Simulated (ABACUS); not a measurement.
# Electronic-structure run, with input and output: PbS (part 1 of 3)

- system: PbS (Cmcm, 4 atoms in the cell)
- method: Kohn-Sham DFT of a periodic cell, PBE, spin-orbit coupling, PseudoDojo NC FR 0.4 PBE stringent, no spin polarisation (ABACUS 3.10.1)

The structure derives from a Materials Project entry.

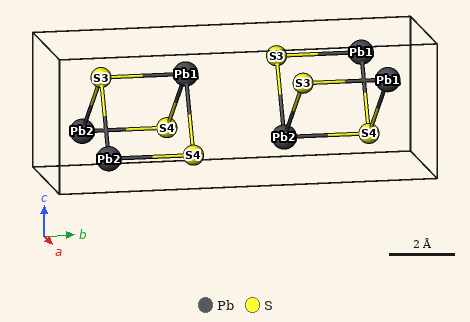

**Figure 1.** The structure as given in the input (ball-and-stick view of the cell 2 times as large as that of the calculation, set on its symmetry axes, seen slightly off an axis; atoms are numbered from 1 in the order of the input). Near neighbours in the crystal (not all of them lie inside the picture): Pb has 5 S at 2.69 to 2.99 Å; S has 5 Pb at 2.69 to 2.99 Å.

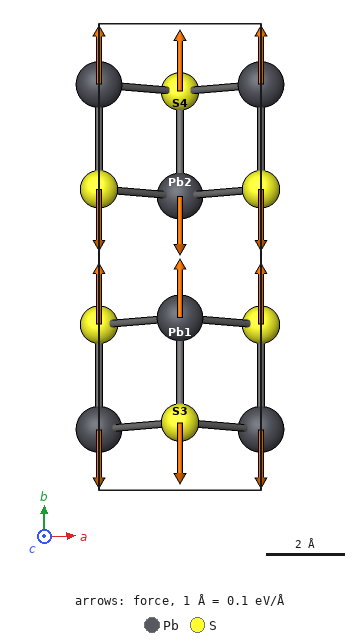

**Figure 2.** Forces on the atoms as orange arrows (ball-and-stick view of the cell 2 times as large as that of the calculation, set on its symmetry axes, along the c axis; atoms are numbered from 1 in the order of the input). The largest act on S3, S4 (0.16 eV/Å); Pb1, Pb2 (0.15 eV/Å). The geometry is not a stationary point of this energy.

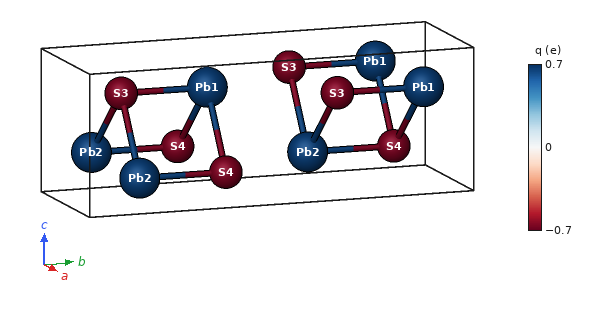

**Figure 3.** Mulliken charges, as the colour of each atom (ball-and-stick view of the cell 2 times as large as that of the calculation, set on its symmetry axes, seen slightly off an axis; atoms are numbered from 1 in the order of the input). By element: Pb +0.67 and S −0.67 e.

The input that produced these results follows, with the program's output.

Input file:
```python
"""ABACUS run from a structure file: ASE reads it, the script writes STRU, KPT and INPUT."""
import re
import subprocess
from ase.io import read
from ase.units import Bohr

atoms = read("PbS.cif")
atoms = atoms[(-atoms.numbers).argsort(kind="stable")]  # ABACUS lists atoms element by element
pseudo = {'Pb': 'Pb.upf', 'S': 'S.upf'}
orbital = {'Pb': 'Pb_confined-atom_8au_3s3p2d.orb', 'S': 'S_confined-atom_7au_2s2p1d.orb'}
magmoms = None
kmesh = [4, 4, 4]
params = {
    'suffix': 'PbS',
    'calculation': 'scf',
    'basis_type': 'lcao',
    'pseudo_dir': './',
    'orbital_dir': './',
    'symmetry': 0,
    'dft_functional': 'pbe',
    'ecutwfc': 100,
    'pseudo_rcut': 10,
    'nspin': 4,
    'nbands': 80,
    'ks_solver': 'genelpa',
    'smearing_method': 'fd',
    'smearing_sigma': 0.00367493,
    'scf_thr': 1e-07,
    'scf_nmax': 100,
    'mixing_type': 'broyden',
    'mixing_beta': 0.4,
    'cal_force': 1,
    'cal_stress': 1,
    'noncolin': 0,
    'lspinorb': 1,
    'out_mul': 1,
    'out_chg': 1,
}

symbols = atoms.get_chemical_symbols()
elements = list(dict.fromkeys(symbols))
lines = ["ATOMIC_SPECIES"] + [f"{e} {atoms.get_masses()[symbols.index(e)]:.4f} {pseudo[e]}" for e in elements]
if orbital:
    lines += ["", "NUMERICAL_ORBITAL"] + [orbital[e] for e in elements]
lines += ["", "LATTICE_CONSTANT", f"{1 / Bohr:.10f}", "", "LATTICE_VECTORS"]
lines += [" ".join(f"{x:.10f}" for x in v) for v in atoms.cell]
lines += ["", "ATOMIC_POSITIONS", "Direct"]
for e in elements:
    lines += ["", e, "0.0", str(symbols.count(e))]
    for i, p in enumerate(atoms.get_scaled_positions(wrap=False)):
        if symbols[i] == e:
            mag = "" if magmoms is None else " mag " + " ".join(str(x) for x in (magmoms[i] if isinstance(magmoms[i], list) else [magmoms[i]]))
            lines.append(" ".join(f"{x:.10f}" for x in p) + " 1 1 1" + mag)
open("STRU", "w").write("\n".join(lines) + "\n")
open("KPT", "w").write("K_POINTS\n0\nGamma\n%d %d %d 0 0 0\n" % tuple(kmesh))
open("INPUT", "w").write("INPUT_PARAMETERS\n" + "".join(f"{k:<20s}{v}\n" for k, v in params.items()))

done = subprocess.run(['mpirun', '-np', '4', 'abacus'])
if done.returncode:
    raise SystemExit(done.returncode)
log = open("OUT.PbS/running_scf.log").read()
print("final energy (eV):", re.findall(r"FINAL_ETOT_IS (\S+)", log))
```

File PbS.cif:
```
data_PbS
_cell_length_a 6.34206917
_cell_length_b 6.34206917
_cell_length_c 4.27932094
_cell_angle_alpha 90.00000000
_cell_angle_beta 90.00000000
_cell_angle_gamma 141.70984795
_space_group_name_H-M_alt 'P1'
_space_group_name_Hall 'P 1'
_space_group_IT_number 1
loop_
_space_group_symop_operation_xyz
'x,y,z'
loop_
_atom_site_label
_atom_site_type_symbol
_atom_site_symmetry_multiplicity
_atom_site_Wyckoff_symbol
_atom_site_fract_x
_atom_site_fract_y
_atom_site_fract_z
_atom_site_occupancy
Pb1 Pb 1 a 0.1305633500 0.8694366500 0.2500000000 1
Pb2 Pb 1 a 0.8694366500 0.1305633500 0.7500000000 1
S1 S 1 a 0.3547970900 0.6452029100 0.2500000000 1
S2 S 1 a 0.6452029100 0.3547970900 0.7500000000 1
```

File INPUT:
```
INPUT_PARAMETERS
suffix              PbS
calculation         scf
basis_type          lcao
pseudo_dir          ./
orbital_dir         ./
symmetry            0
dft_functional      pbe
ecutwfc             100
pseudo_rcut         10
nspin               4
nbands              80
ks_solver           genelpa
smearing_method     fd
smearing_sigma      0.00367493
scf_thr             1e-07
scf_nmax            100
mixing_type         broyden
mixing_beta         0.4
cal_force           1
cal_stress          1
noncolin            0
lspinorb            1
out_mul             1
out_chg             1
```

File STRU:
```
ATOMIC_SPECIES
Pb 207.2000 Pb.upf
S 32.0600 S.upf

NUMERICAL_ORBITAL
Pb_confined-atom_8au_3s3p2d.orb
S_confined-atom_7au_2s2p1d.orb

LATTICE_CONSTANT
1.8897261258

LATTICE_VECTORS
6.3420691700 0.0000000000 0.0000000000
-4.9777815536 3.9298259709 0.0000000000
0.0000000000 0.0000000000 4.2793209400

ATOMIC_POSITIONS
Direct

Pb
0.0
2
0.1305633500 0.8694366500 0.2500000000 1 1 1
0.8694366500 0.1305633500 0.7500000000 1 1 1

S
0.0
2
0.3547970900 0.6452029100 0.2500000000 1 1 1
0.6452029100 0.3547970900 0.7500000000 1 1 1
```

File KPT:
```
K_POINTS
0
Gamma
4 4 4 0 0 0
```

Run as:
```bash
OMP_NUM_THREADS=1 python run_abacus.py > log
```

Log:
```
ABACUS v3.10.1

               Atomic-orbital Based Ab-initio Computation at UStc

 ------------------------------------------------------------------------------------

 READING GENERAL INFORMATION
                           global_out_dir = OUT.PbS/
                           global_in_card = INPUT
                               pseudo_dir = ./
                              orbital_dir = ./
                                    DSIZE = 4
                                    GSIZE = 1

 READING UNITCELL INFORMATION
                                    ntype = 2
                  lattice constant (Bohr) = 1.88973
              lattice constant (Angstrom) = 1

 READING ATOM TYPE 1
                               atom label = Pb
                      L=0, number of zeta = 3
                      L=1, number of zeta = 3
                      L=2, number of zeta = 2
             number of atom for this type = 2
               magnetization of element 1 = [ 0, 0, 0 ]

 READING ATOM TYPE 2
                               atom label = S
                      L=0, number of zeta = 2
                      L=1, number of zeta = 2
                      L=2, number of zeta = 1
             number of atom for this type = 2
               magnetization of element 2 = [ 0, 0, 0 ]

                        TOTAL ATOM NUMBER = 4
DIRECT COORDINATES
    atom                   x                   y                   z     mag                  vx                  vy                  vz
taud_Pb1            0.1305633500        0.8694366500        0.2500000000  0.0000        0.0000000000        0.0000000000        0.0000000000
taud_Pb2            0.8694366500        0.1305633500        0.7500000000  0.0000        0.0000000000        0.0000000000        0.0000000000
taud_S1            0.3547970900        0.6452029100        0.2500000000  0.0000        0.0000000000        0.0000000000        0.0000000000
taud_S2            0.6452029100        0.3547970900        0.7500000000  0.0000        0.0000000000        0.0000000000        0.0000000000

                          Volume (Bohr^3) = 719.74
                             Volume (A^3) = 106.654

 Lattice vectors: (Cartesian coordinate: in unit of a_0)
             +6.34207                  +0                  +0
             -4.97778            +3.92983                  +0
                   +0                  +0            +4.27932
 Reciprocal vectors: (Cartesian coordinate: in unit of 2 pi/a_0)
            +0.157677           +0.199725                  -0
                   -0           +0.254464                  -0
                   +0                  -0           +0.233682
 The esolver type has been set to : ksdft_lcao

                PAO radial cut off (Bohr) = 10

 Read in pseudopotential file is Pb.upf
                     pseudopotential type = NC
          exchange-correlation functional = PBE
                 nonlocal core correction = 1
                        valence electrons = 22
                                     lmax = 2
                           number of zeta = 8
                     number of projectors = 10
                           L of projector = 0
                           L of projector = 0
                           L of projector = 1
                           L of projector = 1
                           L of projector = 1
                           L of projector = 1
                           L of projector = 2
                           L of projector = 2
                           L of projector = 2
                           L of projector = 2
                PAO radial cut off (Bohr) = 10

 Read in pseudopotential file is S.upf
                     pseudopotential type = NC
          exchange-correlation functional = PBE
                 nonlocal core correction = 1
                        valence electrons = 6
                                     lmax = 2
                           number of zeta = 3
                     number of projectors = 10
                           L of projector = 0
                           L of projector = 0
                           L of projector = 1
                           L of projector = 1
                           L of projector = 1
                           L of projector = 1
                           L of projector = 2
                           L of projector = 2
                           L of projector = 2
                           L of projector = 2
     initial pseudo atomic orbital number = 68

 SETUP THE ELECTRONS NUMBER
            electron number of element Pb = 22
      total electron number of element Pb = 44
             electron number of element S = 6
       total electron number of element S = 12
            AUTOSET number of electrons:  = 56
                           occupied bands = 56
                                   NLOCAL = 140
                                   NBANDS = 80
                                   NBANDS = 80
                                   NLOCAL = 140

%%%%%%%%%%%%%%%%%%%%%%%%%%%%%%%%%%%%%%%%%%%%%%%%%%%%%%%%%%%%%%%%%%%%%%%%%%%%%%%%%%%%%%%%%%%%%%%%%%%%%%%%%%
 Warning: the number of valence electrons in pseudopotential > 4 for Pb: [Xe] 4f14 5d10 6s2 6p2
 Pseudopotentials with additional electrons can yield (more) accurate outcomes, but may be less efficient.
 If you're confident that your chosen pseudopotential is appropriate, you can safely ignore this warning.
%%%%%%%%%%%%%%%%%%%%%%%%%%%%%%%%%%%%%%%%%%%%%%%%%%%%%%%%%%%%%%%%%%%%%%%%%%%%%%%%%%%%%%%%%%%%%%%%%%%%%%%%%%

 SETUP THE PLANE WAVE BASIS
 energy cutoff for charge/potential (unit:Ry) = 400
            fft grid for charge/potential = [ 80, 80, 54 ]
                        fft grid division = [ 5, 5, 2 ]
        big fft grid for charge/potential = [ 16, 16, 27 ]
                                     nbxx = 1792
                                     nrxx = 89600

 SETUP PLANE WAVES FOR CHARGE/POTENTIAL
                    number of plane waves = 97135
                         number of sticks = 2833

 PARALLEL PW FOR CHARGE/POTENTIAL
     PROC   COLUMNS(POT)             PW
        1            708          24284
        2            708          24284
        3            708          24284
        4            709          24283
 --------------- sum -------------------
        4           2833          97135
                            number of |g| = 8428
                                  max |g| = 36.1798
                                  min |g| = 0

----------- Double Check Mixing Parameters Begin ------------
mixing_type: broyden
mixing_beta: 0.4
mixing_gg0: 1
mixing_gg0_min: 0.1
mixing_beta_mag: 1.6
mixing_gg0_mag: 0
mixing_ndim: 8
----------- Double Check Mixing Parameters End ------------

 SETUP K-POINTS
                                    nspin = 4
                   Input type of k points = Monkhorst-Pack(Gamma)
                                   nkstot = 64
K-POINTS DIRECT COORDINATES
 KPOINTS    DIRECT_X    DIRECT_Y    DIRECT_Z  WEIGHT
       1  0.00000000  0.00000000  0.00000000  0.0156
       2  0.25000000  0.00000000  0.00000000  0.0156
       3  0.50000000  0.00000000  0.00000000  0.0156
       4  0.75000000  0.00000000  0.00000000  0.0156
       5  0.00000000  0.25000000  0.00000000  0.0156
       6  0.25000000  0.25000000  0.00000000  0.0156
       7  0.50000000  0.25000000  0.00000000  0.0156
       8  0.75000000  0.25000000  0.00000000  0.0156
       9  0.00000000  0.50000000  0.00000000  0.0156
      10  0.25000000  0.50000000  0.00000000  0.0156
      11  0.50000000  0.50000000  0.00000000  0.0156
      12  0.75000000  0.50000000  0.00000000  0.0156
      13  0.00000000  0.75000000  0.00000000  0.0156
      14  0.25000000  0.75000000  0.00000000  0.0156
      15  0.50000000  0.75000000  0.00000000  0.0156
      16  0.75000000  0.75000000  0.00000000  0.0156
      17  0.00000000  0.00000000  0.25000000  0.0156
      18  0.25000000  0.00000000  0.25000000  0.0156
      19  0.50000000  0.00000000  0.25000000  0.0156
      20  0.75000000  0.00000000  0.25000000  0.0156
      21  0.00000000  0.25000000  0.25000000  0.0156
      22  0.25000000  0.25000000  0.25000000  0.0156
      23  0.50000000  0.25000000  0.25000000  0.0156
      24  0.75000000  0.25000000  0.25000000  0.0156
      25  0.00000000  0.50000000  0.25000000  0.0156
      26  0.25000000  0.50000000  0.25000000  0.0156
      27  0.50000000  0.50000000  0.25000000  0.0156
      28  0.75000000  0.50000000  0.25000000  0.0156
      29  0.00000000  0.75000000  0.25000000  0.0156
      30  0.25000000  0.75000000  0.25000000  0.0156
[... 34 further k points ...]

           k-point number in this process = 64
       minimum distributed K point number = 64

[... K-POINTS CARTESIAN COORDINATES: 64 rows ...]

[... K-POINTS DIRECT COORDINATES: 64 rows ...]

 SETUP PLANE WAVES FOR WAVE FUNCTIONS
     energy cutoff for wavefunc (unit:Ry) = 100
              fft grid for wave functions = [ 80, 80, 54 ]
                    number of plane waves = 17723
                         number of sticks = 911

 PARALLEL PW FOR WAVE FUNCTIONS
     PROC   COLUMNS(POT)             PW
        1            227           4431
        2            227           4431
        3            229           4431
        4            228           4430
 --------------- sum -------------------
        4            911          17723

 SET NONLOCAL PSEUDOPOTENTIAL PROJECTORS
 SET NONLOCAL PSEUDOPOTENTIAL PROJECTORS
 max number of nonlocal projetors among all species is 10

 -------------------------------------------
 SELF-CONSISTENT
 -------------------------------------------

 SETUP SEARCHING RADIUS FOR PROGRAM TO SEARCH ADJACENT ATOMS
                  longest orb rcut (Bohr) = 8
   longest nonlocal projector rcut (Bohr) = 1.66
                     search radius (Bohr) = 19.3
              searching radius is (Bohr)) = 19.3
         searching radius unit is (Bohr)) = 1.89
                         PeriodicBoundary = 1
                        Radius(unit:lat0) = 10.2
                                   glayer = [ 4, 4, 4 ]
                             glayer_minus = [ 3, 3, 3 ]

Find the coordinate range of the input atom(unit:lat0).
                                  min_tau = [ -37.5, -11.3, -11.8 ]
                                  max_tau = [ 38.8, 15.2, 16 ]
                                BoxNumber = [ 7, 7, 7 ]

 SETUP EXTENDED REAL SPACE GRID FOR GRID INTEGRATION
                          real space grid = [ 80, 80, 54 ]
                 big cell numbers in grid = [ 16, 16, 27 ]
             meshcell numbers in big cell = [ 5, 5, 2 ]
                        extended fft grid = [ 18, 18, 27 ]
                dimension of extened grid = [ 53, 53, 82 ]
                            UnitCellTotal = 100
              Atom number in sub-FFT-grid = 4
    Local orbitals number in sub-FFT-grid = 140
                                ParaV.nnr = 120292
                                 init_chg = atomic

 LCAO ALGORITHM --------------- ION=   1  ELEC=   1--------------------------------
total magnetism (Bohr mag/cell)	1.96021e-16	-4.43224e-16	-1.60174e-15
       absolute magnetism (Bohr mag/cell) = 6.34852e-15

 Density error is 0.0514181563076
```
